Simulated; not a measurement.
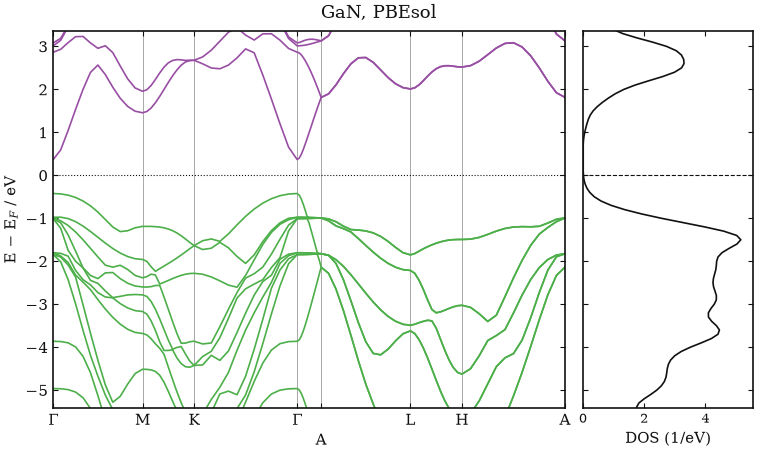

Band structure and density of states. Energies are counted from the Fermi level. The path runs straight from each named point to the next. The DOS curve is built from the levels of the k mesh with Gaussians 0.55 eV wide, which also blur the band edges; ripples of that width can come from the mesh.

System: GaN, space group P6_3mc (No. 186), 8 atoms in the cell.

```cif
data_structure
_symmetry_space_group_name_H-M 'P6_3mc'
_symmetry_Int_Tables_number 186
_cell_length_a 3.2115
_cell_length_b 3.2115
_cell_length_c 10.3568
_cell_angle_alpha 90.000
_cell_angle_beta 90.000
_cell_angle_gamma 120.000
_cell_volume 92.51
loop_
_atom_site_label
_atom_site_type_symbol
_atom_site_symmetry_multiplicity
_atom_site_Wyckoff_symbol
_atom_site_fract_x
_atom_site_fract_y
_atom_site_fract_z
_atom_site_occupancy
Ga1 Ga 2 a 0.00000 0.00000 0.78587 1
Ga2 Ga 2 b 0.66667 0.33333 0.03735 1
N1 N 2 a 0.00000 0.00000 0.09304 1
N2 N 2 b 0.66667 0.33333 0.34374 1
```

Method: PBEsol, all-electron LAPW, no spin polarisation, no spin-orbit coupling, 10×10×3 k mesh, Fermi-Dirac smearing of 0.05 eV.

> Is there a gap? Give its size, its kind and where the band edges lie.

The bands leave a gap. The gap along this path is 0.79 eV and direct: both edges lie at Γ.

> How much do the top valence band and the lowest conduction band disperse along the path?

The top valence band spans 1.4 eV and the lowest conduction band 2.7 eV.

LDA, GGA and most meta-GGA functionals understate gaps. The cell is at −6 GPa in this functional. The usual form of GaN is wurtzite.

Run time: the PBEsol band structure behind this (8 atoms in its input) took 38 s (wall time) on 4 threads of Intel Xeon Platinum 8559C (Emerald Rapids), with a peak memory of 0.86 GiB. The command was `dft run input.yaml --threads 4 --pin off --max-ram 12288MiB --backend cpu --events-out ev --progress --plain --runs-dir out`. The host was shared, so the time is rough. The program was a development build.
